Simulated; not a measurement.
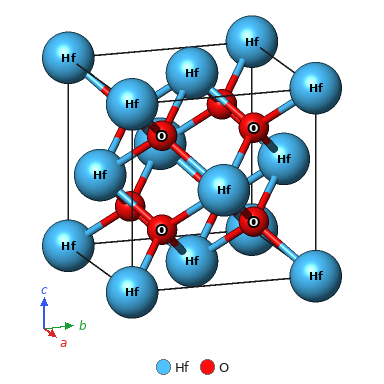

System: HfO₂, space group Fm-3m (No. 225). The picture shows the conventional cell.

The given structure:
```
Hf O
1.0
     0.00000    2.49529    2.49529
     2.49529    0.00000    2.49529
     2.49529    2.49529    0.00000
Hf O
1 2
Direct
  0.00000 0.00000 0.00000
  0.25000 0.25000 0.25000
  0.75000 0.75000 0.75000
```

Computed with an electronic-structure code: optical phonons of an insulator on the approach to the zone centre along x, y and z with the field of polar modes, imaginary frequencies are negative; plane waves with PAW datasets. Level: PBEsol, no spin polarisation.

- wave cutoff: 420 eV
- k mesh: 8×8×8
- occupations: fixed
- pressure: 9 GPa

Predict the polar optical modes, transverse and longitudinal, approaching the zone centre along x.

The transverse (TO, twofold) lines lie at 268.1 and the longitudinal (LO) ones at 640.3 cm⁻¹, the same along x, y and z by the cubic symmetry.

| at | frequency (cm⁻¹) | degeneracy | dipole strength ((D/Å)²/amu) |
| --- | --- | --- | --- |
| x | 268.1 | 2 | 52.9 |
| x | 608.3 | 3 | 0 |
| x | 640.3 | 1 | 26.4 |

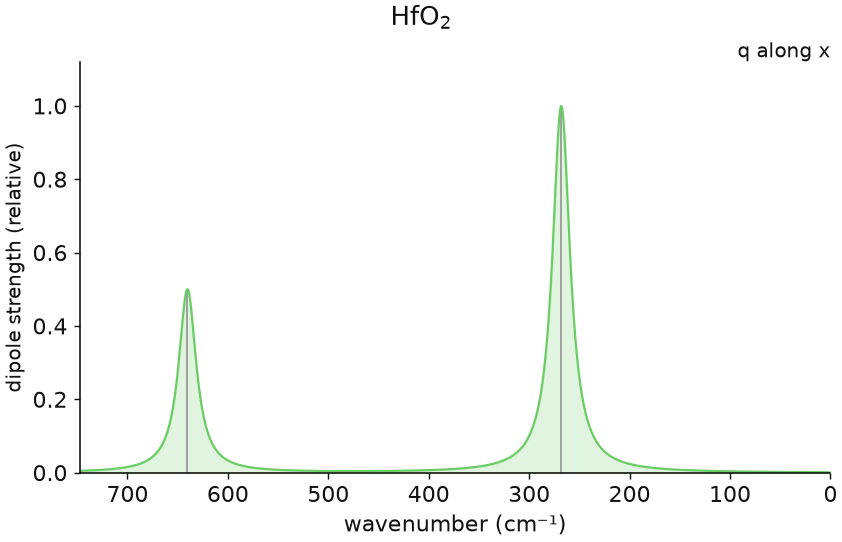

Lines are broadened by Lorentzians of 21 cm⁻¹ full width; the spectrum is scaled to its strongest line.

The PBEsol phonon run behind this took 35 s of wall time on one thread of Arm Neoverse V2, with a peak memory of 0.56 GiB. The command was `dft run input.yaml --threads 1 --pin off --max-ram 3072MiB --backend cpu --events-out ev --progress --plain --runs-dir out`. The host was shared with other jobs. The program was a development build.
